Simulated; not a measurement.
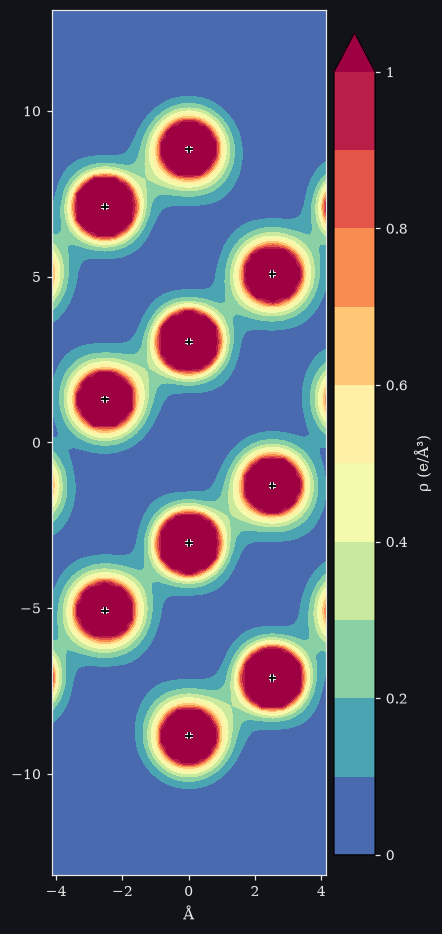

The valence charge density (pseudo) on a plane through atoms (crosses mark nuclei in the plane).

Level of theory: DFT r2SCAN, scalar-relativistic, plane waves, PAW.

Candidates:
A. Bi$_{2}$Te$_{3}$ (slab), a = 4.37 Å, b = 4.37 Å, c = 61.24 Å, α = 90.00°, β = 90.00°, γ = 120.00°. 
B. ZrS$_{2}$, a = 3.64 Å, b = 3.64 Å, c = 5.72 Å, α = 90.00°, β = 90.00°, γ = 120.00°. Space group P-3m1; a cell that goes back to a database of computed crystals (as listed there, or changed since), not necessarily the ambient phase; computed pressure about 3 GPa in this cell.

### Which candidate gave the map?

Candidate A: Bi$_{2}$Te$_{3}$ on the (110) plane of the calculation cell, a cut from vacuum to vacuum, which holds Te and Bi. Bi–Te (3.06 Å): ρ is about 0.3 e/Å³ halfway. Bi–Te (3.24 Å): ρ is about 0.21 e/Å³ halfway.

Run times: of two timed runs behind this (inputs of 3 to 10 atoms), the shorter took 22 s of wall time and the longer 87 s, on 2 to 4 threads of Arm Neoverse V1 or Arm Neoverse V2. The hosts were shared, so the times are rough. The program was a development build.
